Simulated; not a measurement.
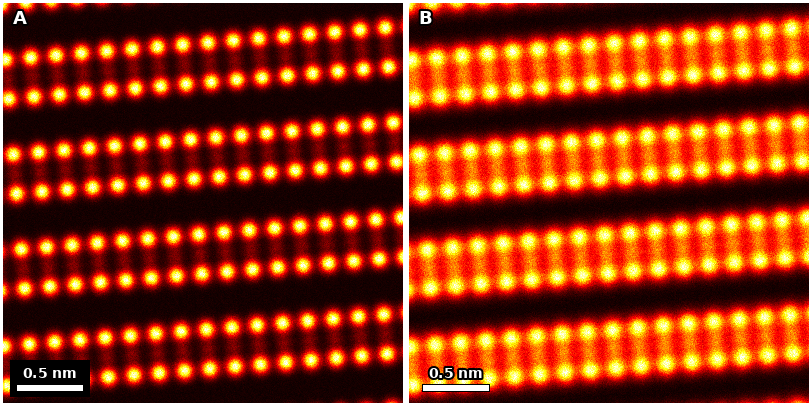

Two simulated images of the same area of MgBr2 (P-3m1, No. 164) along [210], with a probe of 1.06 Å. One is incoherent Z contrast (Z^1.7 per atom), the other the projected potential of neutral atoms blurred by the probe (iDPC-like, thin sample). Brightness is counted from the darkest point of the image. Shot noise was added. Structure used: the geometry relaxed with DFT PBE, scalar-relativistic, plane waves, PAW.

Which panel is which, and how can one tell?

A is the Z-contrast image and B the potential image. The columns of 1 Mg per repeat reach about 17 % of the brightest peak (1 Br) in A but about 60 % in B, mainly since the potential grows much more slowly with atomic number.

Cost: the PBE cell relaxation behind this (3 atoms in its input) needed 4.3 s on 8 threads (processor not recorded). The program was a development build.
